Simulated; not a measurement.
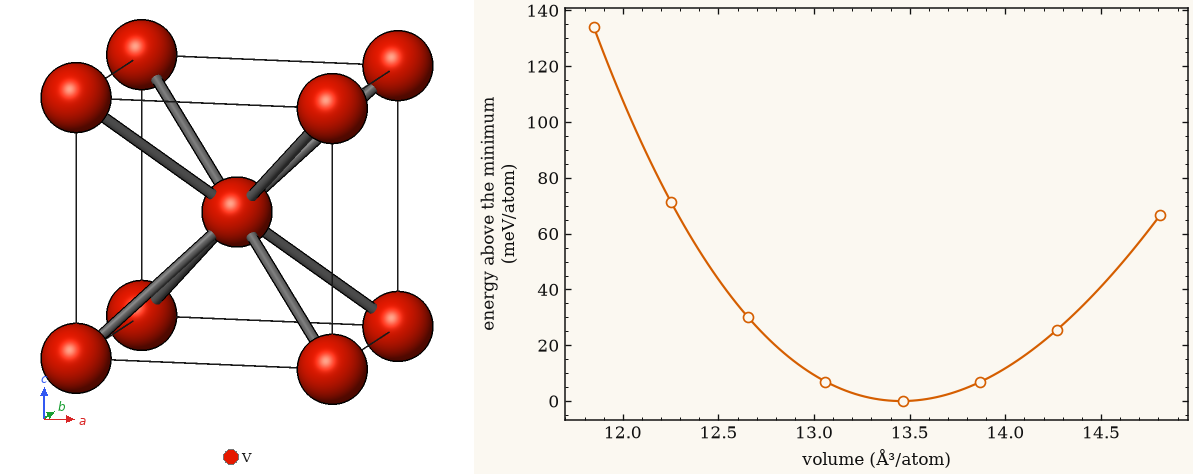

The plot gives the computed energy above the minimum against volume for V, space group Im-3m (No. 229). The conventional cell is drawn beside the plot.

Structure:
```
CELL_PARAMETERS angstrom
-1.49861 1.49861 1.49861
1.49861 -1.49861 1.49861
1.49861 1.49861 -1.49861
ATOMIC_POSITIONS crystal
V 0.00000 0.00000 0.00000
```

Calculation: third-order Birch-Murnaghan fit to density functional energies at scaled volumes of the given relaxed cell, shape and atoms relaxed at each volume (as far as symmetry leaves them free); energies count from the fitted minimum; plane waves with PAW datasets, Γ-centred k mesh. Level: PBE, no spin polarisation.

- wave cutoff: 420 eV
- k mesh: 20×20×20
- occupations: Gaussian
- smearing width: 0.1 eV

This calculation gives: equilibrium volume 13.46 Å³/atom and bulk modulus 183 GPa.

Now the level changes from PBE to r2SCAN. The second calculation uses wave cutoff 500.0 eV. How do these quantities change?

The equilibrium volume falls from 13.46 to 13.26 Å³/atom (−1.5 %) and the bulk modulus rises from 183 to 194 GPa (+6.0 %).

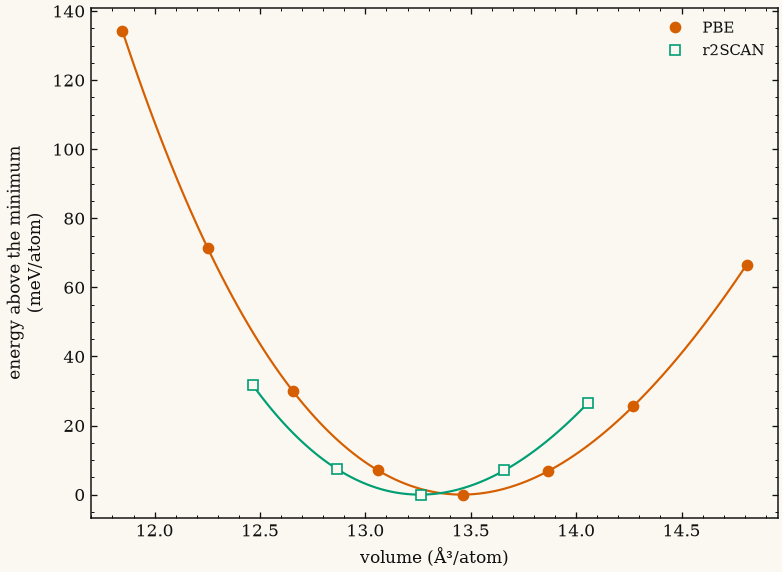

The two results together.

V0 and the bulk modulus come from third-order Birch–Murnaghan fits.

Wall times, where recorded: PBE single point (7 runs), 2.4 to 3.2 s each; r2SCAN single point (4 runs), 3.5 to 3.8 s each; PBE cell relaxation, 12 s; r2SCAN cell relaxation, 14 s. They ran on one thread of Arm Neoverse V1 or Arm Neoverse V2. The times give a sense of scale, and aren't a controlled comparison. The hosts were shared with other jobs. The program was a development build.
